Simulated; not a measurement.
## Mending a geometry relaxation on Al₂Cu

System: Al₂Cu (P4/mmm, 3 atoms in the cell).
Method of run A: DFT, PBEsol, plane waves, PAW.

The structure derives from a Materials Project entry. Text and figures count atoms from 1; the logs count them from 0 in places.

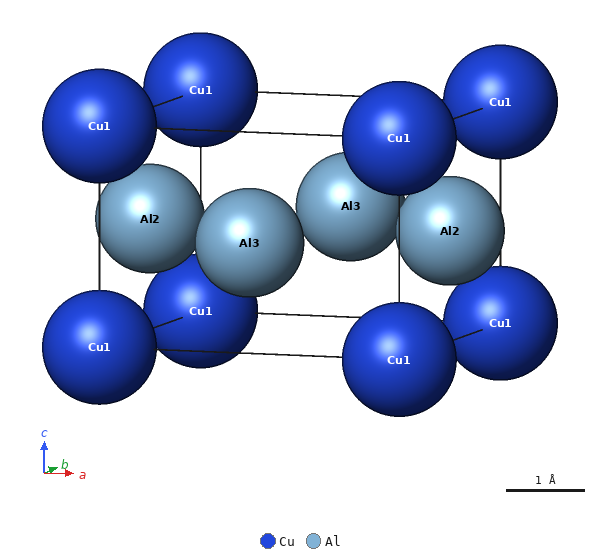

**Figure 1.** The input geometry (spheres-only view of the cell of the calculation, seen slightly off an axis; atoms are numbered from 1 in the order of the input).

**The input, run A**
```yaml
crystal:
  lattice:
    - [4.105182, 0.0, 0.0]
    - [0.0, 4.105182, 0.0]
    - [0.0, 0.0, 2.891313]
  atoms:
    - { symbol: Cu, position: [0.0, 0.0, 0.0] }
    - { symbol: Al, position: [0.0, 0.5, 0.5] }
    - { symbol: Al, position: [0.5, 0.0, 0.5] }
hamiltonian:
  xc: pbesol
  pseudopotentials: { kind: paw }
kpoints:
  mp_grid: { grid: [7, 7, 9] }
scf:
  occupations: { method: fermi_dirac, width: 0.05 }
  max_iter: 75
output:
  forces: true
  stress: true
  eigenvalues: true
relax:
  f_tol: 0.01
  max_steps: 40
  cell: { stress_tol: 0.05 }
basis:
  ecutwfc: "30 meV"
```

Launched with:
```bash
dft run input.yaml --threads 2 --pin off --max-ram 5632MiB --backend cpu --events-out ev --progress --plain --runs-dir out
```

Hardware: 2 threads of Intel Xeon @ 2.50GHz (Skylake/Cascade Lake), 189 GiB of memory available, shared host.

**Output (run A)**
```
Error: inconsistent input (basis.ecutwfc, kpoints): the smallest per-k basis holds n_pw = 0 plane waves (k-point 1, counted from 0 among those solved) but the deck needs at least 14 band(s) per channel, and no run solves more bands than the smallest per-k basis has plane waves; raise basis.ecutwfc until the smallest per-k basis, which caps the automatic band count, holds at least 14 plane waves
```

Q: What should be changed in this input?

A: The input was spoiled on purpose: a cutoff in the wrong unit (`basis.ecutwfc`). The program refused the input: “inconsistent input (basis.ecutwfc, kpoints): the smallest per-k basis holds n_pw = 0 plane waves (k-point 1, counted from 0 among those solved) but the deck needs at least 14 band(s) per channel, and no run solves more bands than the smallest per-k basis has plane waves …”

A run of the same system that converges differs from this input as follows (lines with − go, lines with + come):
```diff
-  max_iter: 75
-basis:
-  ecutwfc: "30 meV"
```

**Output, shortened to warnings, some set-up lines, iterations and results (run B)**
```
Basis set: ecut = 420 eV, 945 PW (Γ), exchange–correlation on 60×60×40 points (8 copies of the dense FFT grid, shifted against one another)
Symmetry: 16 space group operations
k-points: 50 of 441
Initial density: superposition of atomic densities (neutral atoms: chi_scale 0, normalization atom), corrected by the library's trained network
[...]
SCF iter   1: F=—  HF=-7637.950604 eV  |F-HF|=—  |Δ(HF+E_count)|=         —  Δρ=1.34e-2  dr2=5.44e-2  ethr=1.77e-3  ⟨swp⟩=5.5  Hψ=4413  notcnv=0
SCF iter   2: F=—  HF=-7637.941893 eV  |F-HF|=—  |Δ(HF+E_count)|=   8.71e-3  Δρ=1.12e-3  dr2=9.67e-4  ethr=2.18e-4  ⟨swp⟩=2.0  Hψ=1776  notcnv=0  defer=7
SCF iter   3: F=—  HF=-7637.941299 eV  |F-HF|=—  |Δ(HF+E_count)|=   5.94e-4  Δρ=1.47e-3  dr2=1.25e-3  ethr=3.87e-6  ⟨swp⟩=2.3  Hψ=1336  notcnv=0  defer=7
SCF iter   4: F=—  HF=-7637.941059 eV  |F-HF|=—  |Δ(HF+E_count)|=   2.40e-4  Δρ=5.41e-4  dr2=2.15e-4  ethr=3.87e-6  ⟨swp⟩=1.8  Hψ=1105  notcnv=0  defer=7
SCF iter   5: F=—  HF=-7637.941029 eV  |F-HF|=—  |Δ(HF+E_count)|=   2.96e-5  Δρ=1.34e-4  dr2=1.52e-5  ethr=8.62e-7  ⟨swp⟩=1.5  Hψ=926  notcnv=0  defer=7
[... 31 lines ...]
SCF iter   4: F=—  HF=-7637.951718 eV  |F-HF|=—  |Δ(HF+E_count)|=   2.20e-9  Δρ=4.09e-7  dr2=8.84e-11  ethr=1.79e-11  ⟨swp⟩=2.4  Hψ=1421  notcnv=0
SCF iter   5: F=—  HF=-7637.951718 eV  |F-HF|=—  |Δ(HF+E_count)|=  9.55e-11  Δρ=2.47e-7  dr2=8.60e-12  ethr=1.00e-12  ⟨swp⟩=2.3  Hψ=1224  notcnv=0
SCF iter   6: F=-7637.951718 eV  HF=-7637.951718 eV  |F-HF|=4.55e-12  |Δ(HF+E_count)|=  4.55e-12  Δρ=2.97e-8  dr2=5.21e-13  ethr=1.00e-12  ⟨swp⟩=5.0  Hψ=3004  notcnv=0
SCF 5 converged in 6 iterations: F = -7637.951718 eV  dr2 = 5.21e-13
relax step   5: F+E_penalty+E_count = -7637.95171795 eV  Δ(F+E_penalty+E_count) = +4.392e-4 eV  max|allowed force component| = 6.574e-32 eV/Å  Δτ_max = 0.0000 Å  P = -0.008 …
basis re-selected at this cell: Δ(F+E_penalty+E_count) = +4.392e-4 eV, ΔP = -0.008 GPa vs the last step (what re-selecting the basis moved, of the pressure what is left beyond the Pulay correction that the steps carried, after the strain that the cell walked since its last selection, with what the …
SCF converged after 6 iterations
Free energy (F): -7637.951718 eV
Harris-Foulkes:  -7637.951718 eV  (|F-HF|=4.55e-12)
Internal energy: -7637.939169 eV  (E = F + TS)
E sigma→0 (E₀):  -7637.945443 eV
Entropy (-TS):   -0.012549 eV (-4.183 meV/atom)
Fermi energy:    9.566965 eV
--- Per-component energies (eV) ---
  E_band       = -493.054793
  E_kinetic    = 346.476321
  E_local      = -6158.113740  (includes V_loc(G=0)·N_el)
  E_nonlocal   = 406.918058
  E_hartree    = 2767.668247
  E_xc         = -168.700039
  E_vxc        = -174.913943  (∫ρ·V_xc dr)
  E_paw        = -2531.453035  (= ΣΔE_a)
  E_vpaw       = -448.758261  (= ΣTr[D̂ρ^β])
  E_aug_tail   = 0.000240  (compensation charges beyond the density's cutoff)
  E_ewald      = -2300.979700
  E_core_change = 0.244480  (= ΣΔE_core)
  E_smearing   = -0.012549  (= −TS)
  E_closure    = 0.000000  (closes the sum)
  Σ components = -7637.951718   (vs F -7637.951718, Δ=0.00e0)
--- Forces (eV/Å), atoms counted from 1 ---
  atom   1  Cu     0.00000000     0.00000000     0.00000000
  atom   2  Al     0.00000000     0.00000000     0.00000000
  atom   3  Al     0.00000000     0.00000000     0.00000000
  max |Σ_I F_I| component: 9.86e-32 eV/Å
--- Stress (GPa, compression-positive) ---
       -0.006414       0.000000       0.000000
        0.000000      -0.006414       0.000000
        0.000000       0.000000      -0.011747
  P = ⅓ Tr σ = -0.0082 GPa (-0.082 kbar)
--- Relaxed structure (4 steps of the walk, 4 accepted, 1 SCFs on fresh bases) ---
  F+E_penalty+E_count = -7637.95171795 eV   max|allowed force component| = 6.574e-32 eV/Å   (the final SCF, on the basis selected at the relaxed cell)
  cell:  # Å, volume = 47.5196 Å³
    - [4.086193897923774, 1.0823214335409618e-34, 0.0]
    - [1.0823214335409618e-34, 4.086193897923774, 0.0]
    - [0.0, 0.0, 2.8459988790466273]
  atoms:
    - { symbol: Cu, position: [-8.323066422853154e-37, 1.364906534940368e-37, 0.0] }
    - { symbol: Al, position: [1.8478734626885017e-36, 0.5, 0.5] }
[...]
```

**The two runs side by side**

```csv
quantity,run A,run B
outcome,refused,converged
free energy per atom (eV),–,−2545.9839
gap on the mesh (eV),–,0.00
pressure (GPa),–,−0.01
volume per atom (Å³),–,15.84
largest force (eV/Å),–,0.000
SCF iterations,–,31
irreducible k-points,–,50
```
